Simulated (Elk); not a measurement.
Cell and atoms:

```cif
data_structure
_symmetry_space_group_name_H-M 'P 1'
_symmetry_Int_Tables_number 1
_cell_length_a 5.3887
_cell_length_b 5.3887
_cell_length_c 5.3887
_cell_angle_alpha 90.000
_cell_angle_beta 90.000
_cell_angle_gamma 90.000
_cell_volume 156.48
loop_
_atom_site_label
_atom_site_type_symbol
_atom_site_fract_x
_atom_site_fract_y
_atom_site_fract_z
_atom_site_occupancy
Ca1 Ca 0.00000 0.00000 0.00000 1
F1 F 0.25000 0.75000 0.75000 1
F2 F 0.25000 0.25000 0.75000 1
Ca2 Ca 0.00000 0.50000 0.50000 1
F3 F 0.25000 0.25000 0.25000 1
F4 F 0.25000 0.75000 0.25000 1
Ca3 Ca 0.50000 0.00000 0.50000 1
F5 F 0.75000 0.75000 0.25000 1
F6 F 0.75000 0.25000 0.25000 1
Ca4 Ca 0.50000 0.50000 0.00000 1
F7 F 0.75000 0.25000 0.75000 1
F8 F 0.75000 0.75000 0.75000 1
```

Q: Before looking at a picture, describe the arrangement of atoms.

A: The material is CaF2. It belongs to space group Fm-3m (No. 225) and has a face-centred cubic lattice. This arrangement goes by the name fluorite (CaF₂ type). Cell content: 4 Ca, 8 F, that is 4 formula units. Around each Ca lie eight F in a cubic arrangement at 2.33 Å. F is linked to four Ca in a tetrahedral arrangement at 2.33 Å. The bonds build a three-dimensional framework.

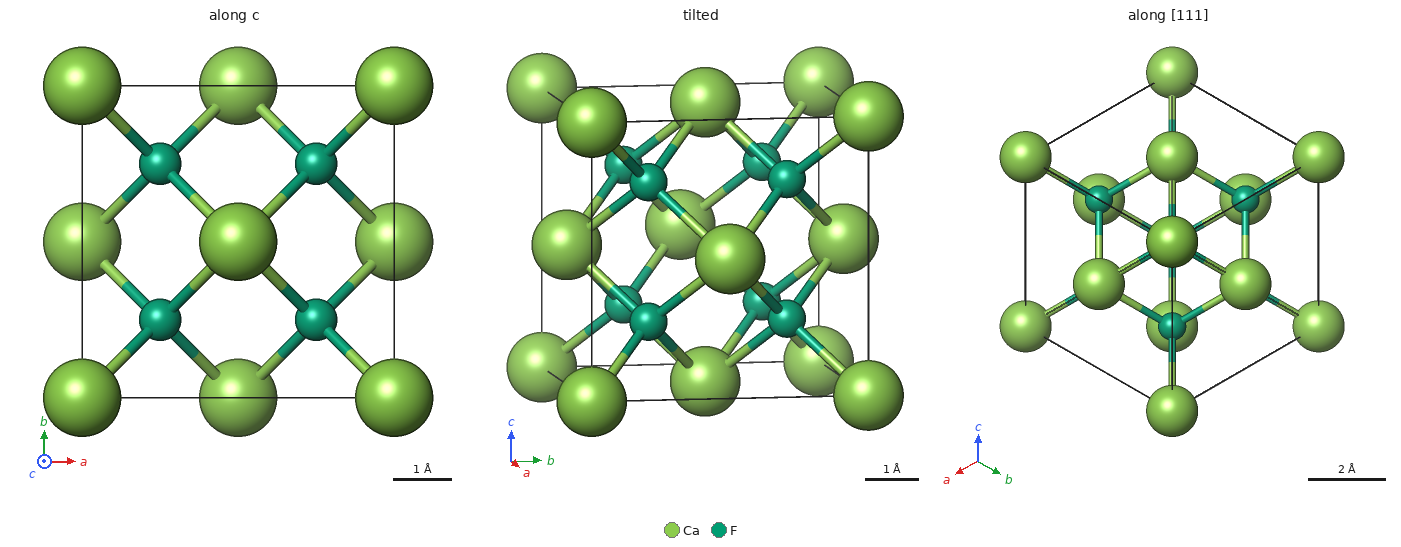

Drawn in the ball-and-stick manner and seen along the c axis, slightly off an axis and along [111]. One conventional unit cell is framed, with atoms on its boundary repeated.

Origin of the cell: a structure as deposited in the Crystallography Open Database. The cell was then strained or its atoms displaced on purpose. An electronic-structure calculation with Elk was run on it.

Time and hardware: the Elk run behind this (3 atoms in its input) took 55 s on one thread of Arm Neoverse N1. Command: `OMP_NUM_THREADS=1 elk`. The host was shared with other jobs.
